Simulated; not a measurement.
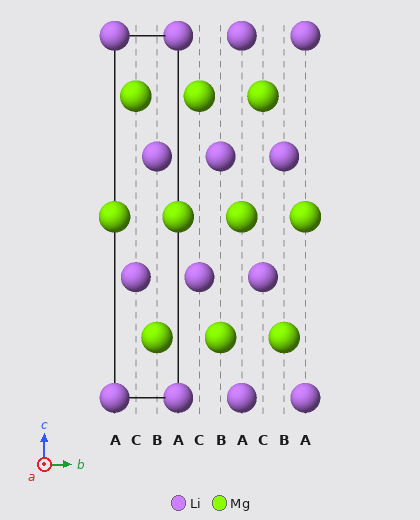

The picture looks along a close-packed row of the hexagonal mesh; c points upwards. The dashed lines mark the three columns A (0, 0), B (1/3, 2/3) and C (2/3, 1/3). The sequence starts with the first layer at or above the cell's origin.

LiMg. Coordinates: the input geometry of an electronic-structure calculation (not necessarily at equilibrium).

Read off the stacking sequence over one period.

Li(A) – Mg(B) – Li(C) – Mg(A) – Li(B) – Mg(C) (six layers in 15.24 Å).

Taking all atoms as equal spheres, what packing is it?

As equal spheres, ABCABC: cubic close packing.

The PBEsol single point behind this (2 atoms in its input) took 6.7 s of wall time on one thread (processor not recorded). The program was a development build.
